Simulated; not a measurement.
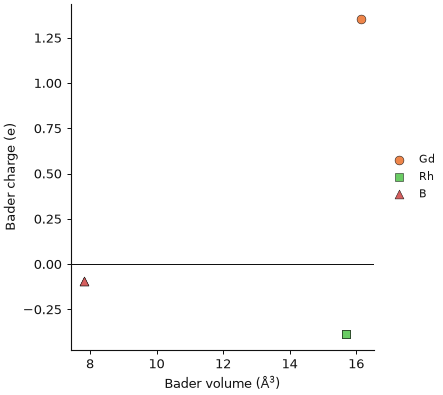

What does the plot show?

Bader charges of the atoms (positive: electrons lost), against the volumes of their basins. System: GdB₂Rh₃, space group P6/mmm, 6 atoms in the cell. Computed with an electronic-structure code: DFT with PBE, PAW plane waves, no spin polarisation, 5×5×8 k mesh, 420 eV cutoff, Fermi-Dirac smearing of 0.1 eV.

The Bader charges are Gd +1.35 e, B −0.10 e and Rh −0.39 e. Summed over the cell, Gd gives up most (1.4 e) and Rh takes most (1.2 e). Gd has the largest basins, 16.1 Å³ on average, and B the smallest, 7.8 Å³.

The open f shell carries no moment in this run, so this isn't likely the ground state. This magnetic state lies 1197 meV an atom above the lowest one found. Spin-orbit coupling is left out, which matters for Gd.

Time and hardware: the run behind this (6 atoms in its input) needed 72 s of wall time on one thread (processor not recorded). The program was a development build.
